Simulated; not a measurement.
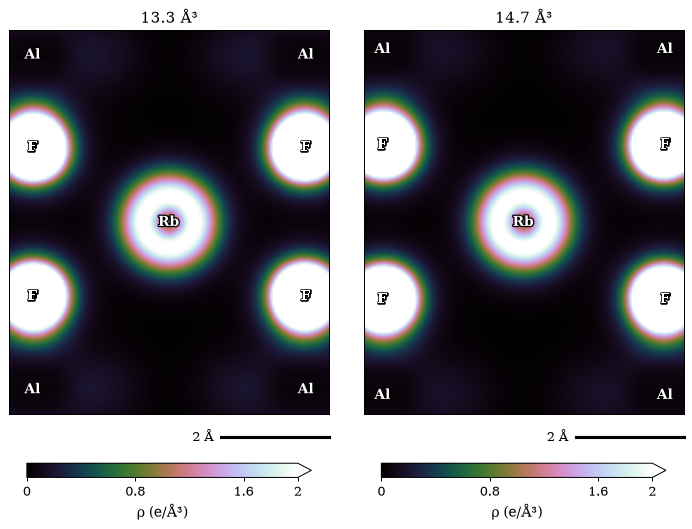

RbAlF$_{4}$. The valence pseudo-density of cells scaled evenly to different volumes (given per atom above each panel), on the (100) plane of each (indices in the axes of the cell below), at one length scale and on one colour scale.

All numbers below come from Kohn-Sham DFT of a periodic cell, PBE, built-in PAW.

The density is the valence pseudo-density of a PAW calculation; it isn't the true density close to the nuclei.

The largest cell:

```cif
data_structure
_symmetry_space_group_name_H-M 'P 1'
_symmetry_Int_Tables_number 1
_cell_length_a 5.2383
_cell_length_b 5.2383
_cell_length_c 6.4146
_cell_angle_alpha 90.000
_cell_angle_beta 90.000
_cell_angle_gamma 90.000
_cell_volume 176.01
loop_
_atom_site_label
_atom_site_type_symbol
_atom_site_fract_x
_atom_site_fract_y
_atom_site_fract_z
_atom_site_occupancy
Rb1 Rb 0.50000 0.00000 0.50000 1
Rb2 Rb 0.00000 0.50000 0.50000 1
Al1 Al 0.50000 0.50000 0.00000 1
Al2 Al 0.00000 0.00000 0.00000 1
F1 F 0.50000 0.50000 0.27710 1
F2 F 0.00000 0.00000 0.72290 1
F3 F 0.50000 0.50000 0.72290 1
F4 F 0.00000 0.00000 0.27710 1
F5 F 0.21990 0.71990 0.00000 1
F6 F 0.71990 0.78010 0.00000 1
F7 F 0.78010 0.28010 0.00000 1
F8 F 0.28010 0.21990 0.00000 1
```

| volume (Å³/atom) | Al–F contact in the plane (Å) | ρ at its midpoint (e/Å³) | pressure (GPa) | gap on the mesh (eV) | 
| --- | --- | --- | --- | --- |
| 13.28 | 1.720 | 0.756 | 9.5 | 7.52 | 
| 14.11 | 1.755 | ? | ? | ? | 
| 14.67 | 1.777 | 0.680 | 0.0 | 6.90 | 

What values belong in the row with question marks?

Answer. Over the known rows ln ρ falls by 1.86 per Å of Al–F distance (the line through the two), which gives 0.708 e/Å³ at 1.755 Å; the calculation gives 0.705 e/Å³. For the pressure, a straight line in volume between the neighbouring rows gives 3.8 GPa; the calculation gives 3.3, lower because pressure rises ever faster on compression. For the gap on the mesh, a straight line in volume between the neighbouring rows gives 7.15 eV; the calculation gives 7.14.

Run times: 3 timed runs behind this (PBE single point; inputs of 12 atoms) needed 5.6 to 6 s of wall time each, on 4 threads of Arm Neoverse N1. Launch command: `dft run input.yaml --threads 4 --pin off --max-ram 11264MiB --backend cpu --events-out ev --progress --plain --runs-dir out`. The hosts were shared, and the program was a development build.
